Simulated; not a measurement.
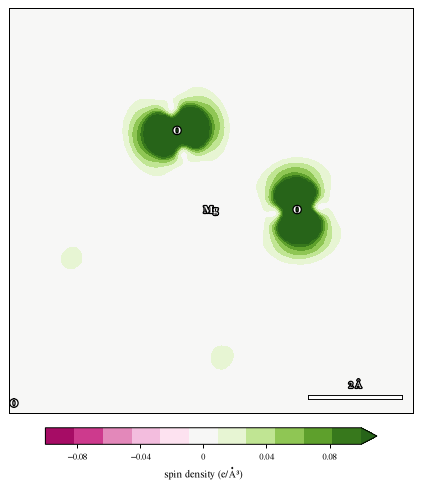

*Mg on a silicon site in SiO2 (48-site supercell, relaxed). Spin density (up less down): a map on a plane through the defect site (centre) and two of its neighbours; periodic copies of the defect may show near the edges.*

Host space group P4_32_12; k mesh 2×2×2, Gaussian smearing of 0.05 eV; spin-polarised. The defect started at one place with small seeded moments; other sites and spin states weren't tried.

Method: DFT PBE, scalar-relativistic, plane waves, PAW.

In a PAW calculation such maps are meaningful between the atoms, not at the nuclei.

How large is the moment, and where does it sit?

Answer. The supercell carries 2.0 μB.
- The unpaired spin is localised: about 85 % of it stands above the even share that like atoms far from the site hold, and about 75 % lies on the five atoms within 2.0 Å of the site, out of 48. The largest shares are on two O atoms 1.9 Å from the site (40 % together) and two O atoms 1.9 Å from the site (30 % together).
- Shares are sums over atomic cells sized by the Bader volumes.
- Semilocal functionals spread out holes in oxides and halides, where they can trap themselves on one or two anions.

Cost: 3 timed runs behind this (inputs of 48 atoms) needed 7.2 s to 5.9 min of wall time each, on 4 threads of Arm Neoverse V1. Launch command: `dft run input.yaml --threads 4 --pin off --max-ram 10240MiB --backend cpu --events-out ev --progress --plain --runs-dir out`. The hosts were shared, so the times are rough. The program was a development build.
